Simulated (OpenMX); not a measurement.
## A series of single points on ZrSe2

System: ZrSe2 (3 atoms in the cell).
Method: Kohn-Sham DFT of a periodic cell, PBE, OpenMX 2013 PBE set, no spin polarisation (OpenMX 3.8.5).

The 7 runs differ only in the geometry, by an even scaling of the cell at fixed fractional positions. The structure derives from an entry of the Crystallography Open Database.

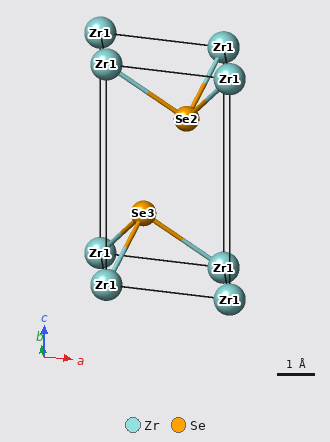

Figure 1. The structure of run 4 (ball-and-stick view of the cell of the calculation, seen at an oblique angle; atoms are numbered from 1 in the order of the input). An atom can appear more than once, as a periodic image.

**Input of run 4**
```
System.CurrrentDirectory             ./
System.Name                          ZrSe2
DATA.PATH                            ./DFT_DATA13
level.of.stdout                      1
level.of.fileout                     0
Species.Number                       2
<Definition.of.Atomic.Species
  Zr  Zr7.0-s3p2d2           Zr_PBE13
  Se  Se7.0-s3p2d2           Se_PBE13
Definition.of.Atomic.Species>

Atoms.Number                         3
Atoms.SpeciesAndCoordinates.Unit     FRAC
<Atoms.SpeciesAndCoordinates
    1  Zr    0.0000000000    0.0000000000    0.0000000000   6.000  6.000
    2  Se    0.6666666667    0.3333333333    0.7500000000   3.000  3.000
    3  Se    0.3333333333    0.6666666667    0.2500000000   3.000  3.000
Atoms.SpeciesAndCoordinates>

Atoms.UnitVectors.Unit               Ang
<Atoms.UnitVectors
     3.7980000000    0.0000000000    0.0000000000
    -1.8990000000    3.2891644836    0.0000000000
     0.0000000000    0.0000000000    6.1920000000
Atoms.UnitVectors>

scf.XcType                           GGA-PBE
scf.SpinPolarization                 off
scf.ElectronicTemperature            580.226
scf.energycutoff                     400.0
scf.maxIter                          100
scf.EigenvalueSolver                 band
scf.Kgrid                            9 9 5
scf.Mixing.Type                      rmm-diisk
scf.Init.Mixing.Weight               0.05
scf.Min.Mixing.Weight                0.001
scf.Max.Mixing.Weight                0.3
scf.Mixing.History                   25
scf.Mixing.StartPulay                8
scf.criterion                        1.0e-8
scf.stress.tensor                    on
MD.Type                              nomd
```

Command:
```bash
openmx ZrSe2.dat -nt 1 > ZrSe2.std
```

Run 5 has the same physical settings and fractional positions; its lattice vectors (Å) are:
```
   3.823153    0.000000    0.000000
  -1.911577    3.310948    0.000000
   0.000000    0.000000    6.233008
```

**Results, with one run withheld**

```tsv
run	volume per atom (Å³)	free energy per atom, from the lowest run given (meV)	gap on the mesh (eV)
1	24.237	67.30	0.17
2	24.753	41.84	0.20
3	25.268	22.92	0.24
4	25.784	10.02	0.27
5	26.300	?	?
6	26.815	0.00	0.33
7	27.331	1.97	0.35
```

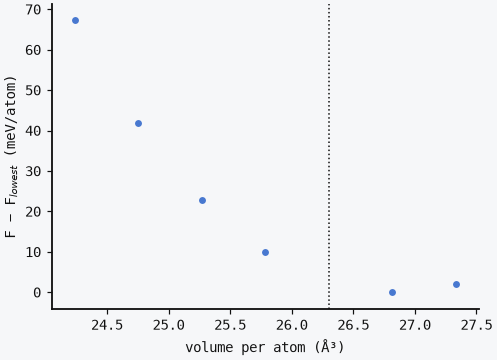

Figure 2. Free energy per atom of the runs given; the dotted line marks run 5.

What should run 5 give?

A cubic polynomial in V^(−2/3) (the Birch–Murnaghan form), fitted to the 6 runs given, misses them by at most 0.02 meV per atom. With x = V^(−2/3) − 0.11495 Å⁻², it reads F = 12.63 + 7435.5 x + 1.0911e+06 x² − 7.3685e+05 x³ (meV per atom). At run 5 it gives 2.53 meV per atom, and the run itself gives 2.53. The fit has its minimum at 26.839 Å³ per atom, where V d²F/dV² gives 72.5 GPa. Cell shape and fractional positions are held, so this is the stiffness under even scaling; the relaxed bulk modulus wasn't computed and can be far lower in a crystal of layers, chains or molecules like this one. The gap on the mesh goes, without turning, from 0.17 eV in run 1 to 0.35 eV in run 7; run 5 has 0.30 eV. These are gaps of this functional on this mesh, which can miss the band edges; they aren't the measured gap.

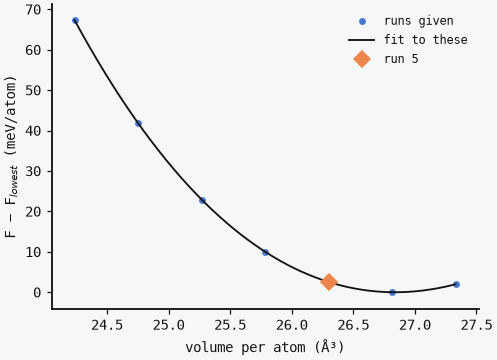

Figure 3. The fit and the withheld run.

**Some lines of the output (run 5)**
```
[...]
  Cell_Volume =    532.436940551956 (Bohr^3)
        Total energy (Hartree) at MD = 1
   kloop=0
   kloop=1
   kloop=202
```

Notes: With a small basis of atomic orbitals these values can differ much from converged plane-wave results.

Cost: 7 timed runs behind this (PBE single point; inputs of 3 atoms) needed 2.2 to 3.3 min of wall time each (median 2.7 min), on one thread of Intel Xeon Platinum 8175M (Skylake/Cascade Lake) or Intel Xeon Platinum 8488C (Sapphire Rapids). The hosts were shared, so the times are rough.
